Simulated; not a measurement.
**What a change does: single-point calculation on C**

System: C (4 atoms in the cell).
Method of the first run: DFT LDA, scalar-relativistic, plane waves, PAW, no spin polarisation.

The structure derives from a Materials Project entry. Text and figures count atoms from 1; the logs count them from 0 in places.

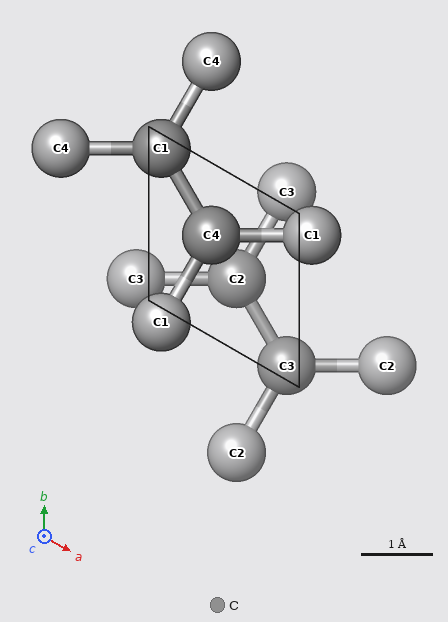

Figure 1. The input geometry (ball-and-stick view of the cell of the calculation, along the c axis; neighbours outside the cell are drawn fainter; atoms are numbered from 1 in the order of the input). An atom can appear more than once, as a periodic image. Near neighbours in the periodic cell (some may lie outside the picture): C has 3 C at 1.42 Å.

### The input, the first run
```yaml
crystal:
  lattice:
    - [1.22804797, -2.12706182, 0.0]
    - [1.22804797, 2.12706182, 0.0]
    - [0.0, 0.0, 7.17326776]
  atoms:
    - { symbol: C, position: [0.08337946, 0.91662054, 0.7531376] }
    - { symbol: C, position: [0.58337946, 0.41662054, 0.2468624] }
    - { symbol: C, position: [0.91662054, 0.08337946, 0.2468624] }
    - { symbol: C, position: [0.41662054, 0.58337946, 0.7531376] }
basis:
  ecutwfc: 420
kpoints:
  mp_grid: { grid: [12, 12, 4] }
hamiltonian:
  xc: lda
scf:
  occupations: { method: gaussian, width: 0.1 }
output:
  forces: true
  stress: true
  eigenvalues: true
```

Command:
```bash
dft run input.yaml --threads 1 --pin off --max-ram 2560MiB --backend cpu --events-out ev --progress --plain --runs-dir out
```

Hardware: 1 thread of Intel Xeon @ 2.50GHz (Skylake/Cascade Lake), 189 GiB of memory available, shared host.

### Output, shortened to warnings, some set-up lines, iterations and results (the first run)
```
Basis set: ecut = 420 eV, 713 PW (Γ)
Symmetry: 8 space group operations
k-points: 129 of 576
Initial density: superposition of atomic densities (neutral atoms: chi_scale 0, normalization atom), corrected by the library's trained network
[...]
SCF iter   1: F=—  HF=-971.907506 eV  |F-HF|=—  |Δ(HF+E_count)|=         —  Δρ=6.15e-3  dr2=4.71e-3  ethr=1.77e-3  ⟨swp⟩=5.3  Hψ=8542  notcnv=0
SCF iter   2: F=—  HF=-971.906469 eV  |F-HF|=—  |Δ(HF+E_count)|=   1.04e-3  Δρ=7.83e-4  dr2=2.71e-4  ethr=2.94e-5  ⟨swp⟩=2.2  Hψ=3650  notcnv=0
SCF iter   3: F=—  HF=-971.906365 eV  |F-HF|=—  |Δ(HF+E_count)|=   1.04e-4  Δρ=2.52e-4  dr2=5.44e-5  ethr=1.69e-6  ⟨swp⟩=2.0  Hψ=2513  notcnv=0
SCF iter   4: F=—  HF=-971.906348 eV  |F-HF|=—  |Δ(HF+E_count)|=   1.72e-5  Δρ=8.21e-5  dr2=7.27e-6  ethr=3.40e-7  ⟨swp⟩=2.2  Hψ=2221  notcnv=0
SCF iter   5: F=—  HF=-971.906346 eV  |F-HF|=—  |Δ(HF+E_count)|=   2.18e-6  Δρ=1.75e-5  dr2=2.45e-7  ethr=4.54e-8  ⟨swp⟩=2.8  Hψ=2256  notcnv=0
SCF iter   6: F=-971.906346 eV  HF=-971.906346 eV  |F-HF|=3.75e-9  |Δ(HF+E_count)|=   7.33e-8  Δρ=1.92e-6  dr2=4.27e-9  ethr=6.25e-10  ⟨swp⟩=5.4  Hψ=6222  notcnv=0
SCF 1 converged in 6 iterations: F = -971.906346 eV  dr2 = 4.27e-9
SCF converged after 6 iterations
Free energy (F): -971.906346 eV
Harris-Foulkes:  -971.906346 eV  (|F-HF|=3.75e-9)
Internal energy: -971.905340 eV  (E = F + TS)
E sigma→0 (E₀):  -971.905843 eV
Entropy (-TS):   -0.001005 eV (-0.251 meV/atom)
Fermi energy:    6.051266 eV
--- Per-component energies (eV) ---
  E_band       = -48.572001
  E_kinetic    = 364.311933
  E_local      = -691.585818  (includes V_loc(G=0)·N_el)
  E_nonlocal   = 113.845875
  E_hartree    = 216.005868
  E_xc         = -190.112493
  E_vxc        = -236.358112  (∫ρ·V_xc dr)
  E_paw        = -367.668686  (= ΣΔE_a)
  E_vpaw       = -30.797280  (= ΣTr[D̂ρ^β])
  E_aug_tail   = 0.000035  (compensation charges beyond the density's cutoff)
  E_ewald      = -416.953384
  E_core_change = 0.251330  (= ΣΔE_core)
  E_smearing   = -0.001005  (= −TS)
  E_closure    = 0.000000  (closes the sum)
  Σ components = -971.906346   (vs F -971.906346, Δ=0.00e0)
--- Forces (eV/Å), atoms counted from 1 ---
  atom   1  C      0.00000000     0.02543142    -0.00178926
  atom   2  C      0.00000000     0.02543142     0.00178926
  atom   3  C     -0.00000000    -0.02543142     0.00178926
  atom   4  C     -0.00000000    -0.02543142    -0.00178926
  max |Σ_I F_I| component: 2.22e-16 eV/Å
--- Stress (GPa, compression-positive) ---
       -5.157385      -0.000000       0.000000
       -0.000000      -5.388579      -0.000000
        0.000000      -0.000000      -1.215292
  P = ⅓ Tr σ = -3.9204 GPa (-39.204 kbar)
```

For the second run the input was changed thus:
```diff
+  ecutrho_ratio: 2
-  mp_grid: { grid: [12, 12, 4] }
+  mp_grid: { grid: [18, 18, 6] }
```

What does this change do to the results?

The free energy of the second run is 3.2 meV per atom lower, the joint effect of these numerical settings. The pressure goes from −3.92 to −3.77 GPa. The number of SCF iterations is the same. The irreducible k-points go from 129 to 364. On the same kind of shared host the second run took about 7.1 times as long.

### Output, shortened to warnings, some set-up lines, iterations and results (the second run)
```
Warning: basis.ecutrho_ratio = 2 (ecutrho = 840 eV) is below the records' recommended 1680 eV
Basis set: ecut = 420 eV, 713 PW (Γ)
Symmetry: 8 space group operations
k-points: 364 of 1944
Initial density: superposition of atomic densities (neutral atoms: chi_scale 0, normalization atom), corrected by the library's trained network
[...]
SCF iter   1: F=—  HF=-971.920541 eV  |F-HF|=—  |Δ(HF+E_count)|=         —  Δρ=6.20e-3  dr2=4.79e-3  ethr=1.77e-3  ⟨swp⟩=5.3  Hψ=24036  notcnv=0
SCF iter   2: F=—  HF=-971.919752 eV  |F-HF|=—  |Δ(HF+E_count)|=   7.89e-4  Δρ=3.42e-3  dr2=1.60e-3  ethr=2.99e-5  ⟨swp⟩=1.1  Hψ=7398  notcnv=0
SCF iter   3: F=—  HF=-971.919331 eV  |F-HF|=—  |Δ(HF+E_count)|=   4.21e-4  Δρ=1.27e-4  dr2=9.09e-6  ethr=9.99e-6  ⟨swp⟩=2.0  Hψ=6938  notcnv=0
SCF iter   4: F=—  HF=-971.919339 eV  |F-HF|=—  |Δ(HF+E_count)|=   8.24e-6  Δρ=9.16e-5  dr2=1.68e-5  ethr=5.68e-8  ⟨swp⟩=2.5  Hψ=7986  notcnv=0
SCF iter   5: F=-971.919335 eV  HF=-971.919335 eV  |F-HF|=4.29e-9  |Δ(HF+E_count)|=   4.54e-6  Δρ=1.53e-5  dr2=9.48e-8  ethr=5.68e-8  ⟨swp⟩=2.1  Hψ=6135  notcnv=0
SCF iter   6: F=-971.919335 eV  HF=-971.919335 eV  |F-HF|=1.98e-10  |Δ(HF+E_count)|=   4.24e-8  Δρ=9.55e-7  dr2=4.42e-10  ethr=5.93e-10  ⟨swp⟩=3.0  Hψ=17499  notcnv=0
SCF 1 converged in 6 iterations: F = -971.919335 eV  dr2 = 4.42e-10
SCF converged after 6 iterations
Free energy (F): -971.919335 eV
Harris-Foulkes:  -971.919335 eV  (|F-HF|=1.98e-10)
Internal energy: -971.918941 eV  (E = F + TS)
E sigma→0 (E₀):  -971.919138 eV
Entropy (-TS):   -0.000394 eV (-0.098 meV/atom)
Fermi energy:    6.050940 eV
--- Per-component energies (eV) ---
  E_band       = -48.566900
  E_kinetic    = 364.312018
  E_local      = -691.641813  (includes V_loc(G=0)·N_el)
  E_nonlocal   = 113.874244
  E_hartree    = 216.024297
  E_xc         = -190.109079
  E_vxc        = -236.353393  (∫ρ·V_xc dr)
  E_paw        = -367.678988  (= ΣΔE_a)
  E_vpaw       = -30.809240  (= ΣTr[D̂ρ^β])
  E_aug_tail   = 0.002436  (compensation charges beyond the density's cutoff)
  E_ewald      = -416.953384
  E_core_change = 0.251330  (= ΣΔE_core)
  E_smearing   = -0.000394  (= −TS)
  E_closure    = -0.000000  (closes the sum)
  Σ components = -971.919335   (vs F -971.919335, Δ=0.00e0)
--- Forces (eV/Å), atoms counted from 1 ---
  atom   1  C      0.00000000     0.02511263    -0.00201005
  atom   2  C      0.00000000     0.02511263     0.00201005
  atom   3  C     -0.00000000    -0.02511263     0.00201005
  atom   4  C     -0.00000000    -0.02511263    -0.00201005
  max |Σ_I F_I| component: 2.22e-16 eV/Å
--- Stress (GPa, compression-positive) ---
       -5.103319      -0.000000       0.000000
       -0.000000      -5.262369      -0.000000
        0.000000      -0.000000      -0.940615
  P = ⅓ Tr σ = -3.7688 GPa (-37.688 kbar)
settings of this run that can trade accuracy for cost: basis.ecutrho_ratio < 4. Do not mix this run's numbers with those of runs without the same settings; the input reference describes each key
```

### The two runs side by side

```tsv
quantity	the first run	the second run
outcome	converged	converged
free energy per atom (eV)	−242.9766	−242.9798
pressure (GPa)	−3.92	−3.77
largest force (eV/Å)	0.025	0.025
SCF iterations	6	6
irreducible k-points	129	364
plane waves at Γ	713	713
wall time (shared host)	4.5 s	31 s
```

For the second run: Warnings: the cutoff is below the recommended one.
